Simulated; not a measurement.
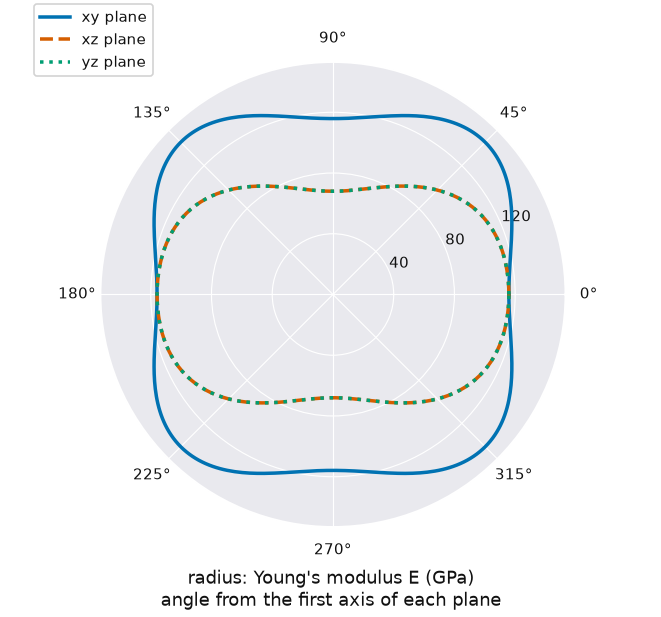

The plot gives the computed Young's modulus as a function of direction in the xy, xz and yz planes.

How it was computed, with an electronic-structure code: elastic stress-strain coefficients at zero temperature from small strains of the given cell, Voigt order xx yy zz yz xz xy, Cartesian axes of the cell vectors; plane waves with PAW datasets, Γ-centred k mesh. Level: LDA, no spin polarisation.

Q: For which of these solids was it computed?
A. Ta₄N₅, I4/m (No. 87), 10.8 Å³/atom, ions relaxed
B. B₆As, R-3m (No. 166), 8.9 Å³/atom, ions relaxed
C. BaAs₂Rh₂, I4/mmm (No. 139), 20.2 Å³/atom, ions relaxed

A: C, BaAs₂Rh₂: E along x, y, z: 116, 116, 68 GPa. The others give: B₆As, E along x, y, z: 428, 428, 359 GPa; Ta₄N₅, E along x, y, z: 548, 548, 757 GPa.

For BaAs₂Rh₂, limits of the calculation: metal sensitive to the k mesh.

For Ta₄N₅, limits of the calculation: metal sensitive to the k mesh; no spin polarisation, a magnetic state may lie lower.

Cost: 3 timed runs behind this (LDA elastic-constant; inputs of 5 to 14 atoms) took 5.1 to 55 min of wall time each, on 2 to 4 threads of Intel Xeon at 2.5 GHz (Skylake/Cascade Lake). The hosts were shared, so the times are rough. The program was a development build.
